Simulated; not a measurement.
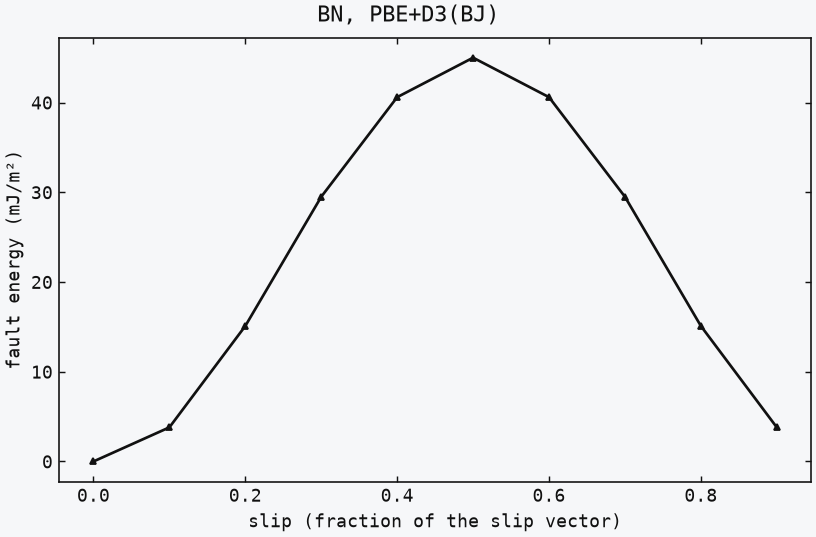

Plotted: fault energy against slip for BN, space group P6_3/mmc (No. 194).

Starting cell:
```xyz
8
Lattice="-2.5064 0.0000 0.0000 -1.2532 -2.1706 0.0000 0.0000 0.0000 13.2337" Properties=species:S:1:pos:R:3 pbc="T T T"
B    -1.2532   -0.7235   11.5795
B    -1.2532   -0.7235    4.9626
B    -2.5064   -1.4471    1.6542
B    -2.5064   -1.4471    8.2711
N    -1.2532   -0.7235    1.6542
N    -1.2532   -0.7235    8.2711
N    -2.5064   -1.4471   11.5795
N    -2.5064   -1.4471    4.9626
```

Method: rigid slide of a crystal across a plane by tilting cell vector c, one fault a cell, unrelaxed, by plane-wave density functional theory with PAW datasets, free energies less that of the undisturbed cell; scalar-relativistic. Level: PBE with D3(BJ), no spin polarisation.

wave cutoff 420 eV; k mesh 10×10×2; occupations Gaussian; smearing width 0.05 eV; k shift (0, 0, 0) (mesh steps); start relaxed; height of the cut 0 (fraction of cell vector c); slip vector (1, 0) (multiples of cell vectors a and b).

The points at slip 0.6, 0.7, 0.8 and 0.9 follow from computed ones by symmetry.

**How high is the barrier to slip, and is there a metastable fault?**

The highest fault energy among the points, a lower bound to the barrier to rigid slip along this vector, is 45 mJ/m² at slip 0.5; no local minimum, hence no metastable fault, shows among the points.

**What does the calculation give for the spacing at cut?**

3.31 Å.

The computed values:

```tsv
slip (fraction of the slip vector)	fault energy (mJ/m²)
0.0	0.0
0.1	3.8
0.2	15.1
0.3	29.5
0.4	40.6
0.5	45.0
0.6	40.6
0.7	29.5
0.8	15.1
0.9	3.8
```

Run times: 6 of the runs behind this (PBE+D3(BJ) single point; inputs of 8 atoms) needed 1.8 to 4.5 s of wall time each (median 4.4 s), on 2 threads of Arm Neoverse V1. Launch command: `dft run input.yaml --threads 2 --pin off --max-ram 5120MiB --backend cpu --events-out ev --progress --plain --runs-dir out`. The hosts were shared, and the program was a development build.
